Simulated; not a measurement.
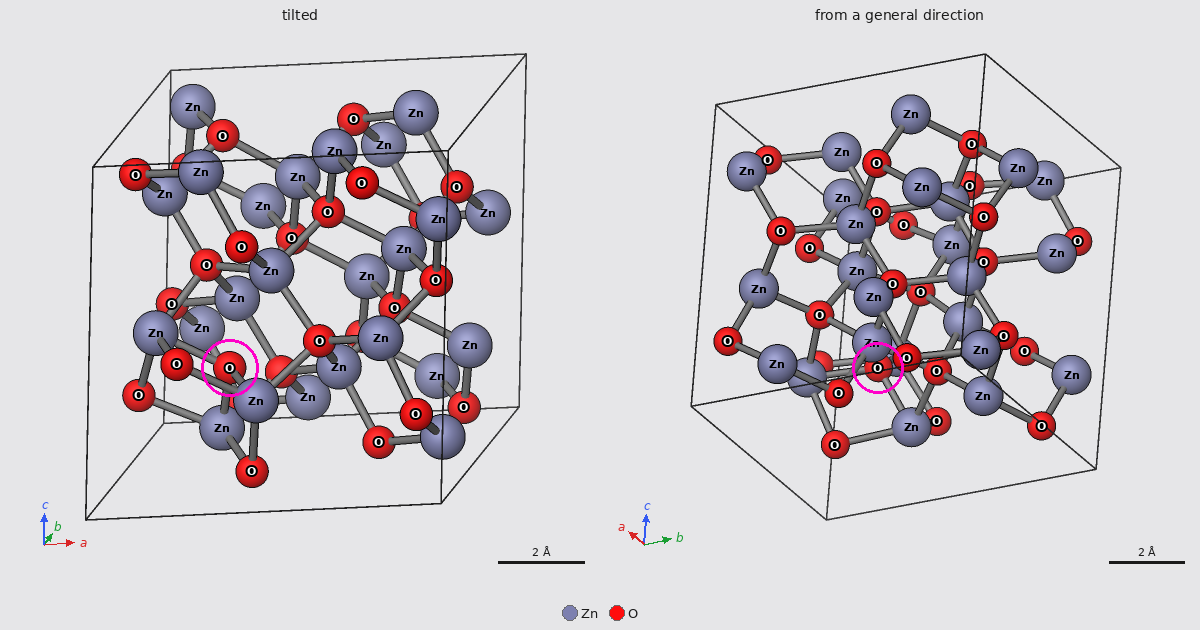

Crystal structure, ball-and-stick style, seen slightly off an axis and from a general direction. The box is the supercell; atoms on or close to its faces, edges and corners are drawn wherever they repeat. The host is ZnO, in a cell of 48 sites, and the cell is neutral. A ring marks the defect's site.

### Name the defect and give its surroundings.

An interstitial oxygen atom. It is bonded to three Zn in a trigonal pyramidal arrangement at about 1.9 Å.

The atoms were relaxed in the host's cell with DFT PBE, scalar-relativistic, plane waves, PAW.

Time and hardware: the PBE relaxation behind this (49 atoms in its input) took 3.9 min of wall time on 4 threads of Arm Neoverse V1, with a peak memory of 1.7 GiB. The machine was shared, and the program was a development build.
